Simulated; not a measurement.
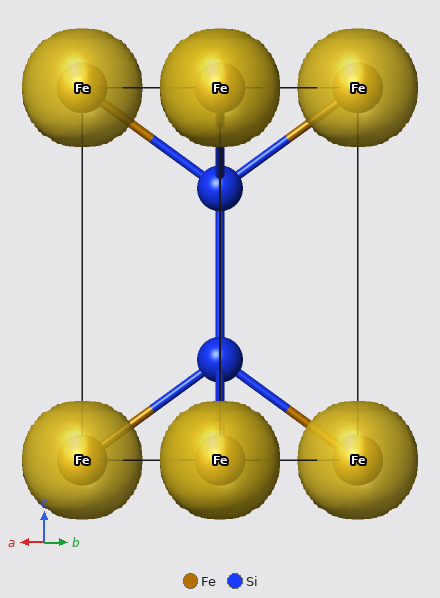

FeSi₂. Isosurface of the valence charge density (pseudo) at 1 e/Å³ (yellow), seen along [110]. Sticks mark near contacts.

Space group P4/mmm; not relaxed (largest force 0.5 eV/Å); computed pressure about 4 GPa in this cell; the program warned that a starting moment wasn't kept; spin-polarised, but the moments vanished.

The calculation used an electronic-structure code, DFT, PBE, PAW with the program's default frozen-core files, scalar-relativistic.

**How is the density connected at this value?**

At this value the density breaks into separate islands; it holds about 55 % of the electrons treated as valence (semicore included). It bridges none of the near contacts. It is pinched off along the shortest Fe–Si (2.35 Å) and Si–Si (2.36 Å) contacts. On the grid the lowest density along these lines, outside the cores, is 0.45 e/Å³ (Fe–Si, 2.35 Å) and 0.57 e/Å³ (Si–Si, 2.36 Å).

The run behind this (3 atoms in its input) took 30 s (wall time) on one thread of Intel Xeon 6975P-C (Granite Rapids), with a peak memory of 0.55 GiB. The host was shared, and the program was a development build.
